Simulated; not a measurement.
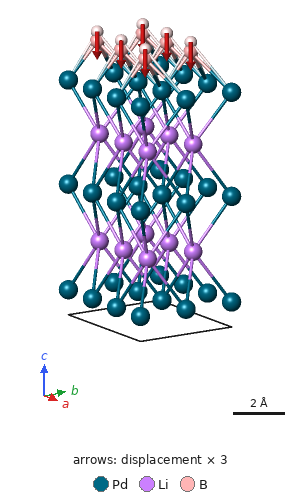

This is a constrained relaxation of a slab of composition Li2BPd3 (cut from the P-6m2 phase). The starting structure is drawn faded, the final one solid; red arrows show the displacements, magnified 3 times.

The picture is a ball-and-stick view of the 3 × 2 repeat of the cell, outlined in the plane, without the vacuum, seen slightly off an axis.

Case: B over the place (1/4, 2/4) of the surface cell, its height relaxed. The slab is the (0 0 1) face of LiPd with B on it. 5 atoms are held fixed.

These are results of DFT PBE, scalar-relativistic, plane waves, PAW, not measurements. (plane-wave cutoff 420 eV; k-point mesh 12 × 12 × 1; occupations gaussian; smearing width 0.1 eV; no spin polarisation; dipole correction; atoms relaxed in a fixed cell; force threshold 0.02 eV/Å; at most 25 steps)

What did the optimiser do to the structure, and how much energy did it gain?

The atom that moves furthest is the B atom (0.38 Å along the normal (−c)). Li and Pd stay in place. The cell doesn't change. Some distances before and after: B–Pd 2.237 → 1.929 Å, B–Pd 2.638 → 2.383 Å. Bond angles that change, for instance: B–Pd–B 69.5° → 80.2°, Pd–B–Pd 69.5° → 80.2°, B–Pd–B 64.1° → 71.9°. Over 3 geometry steps the energy falls by 0.384 eV per cell of the calculation. The largest force component left free by the constraints goes from 1.6 to 0.0073 eV/Å. The run took about 120 core-seconds on a shared host.

Limits of the set-up: the periodic images lie only 2.8 Å apart, so the values are limited by the cell's size.
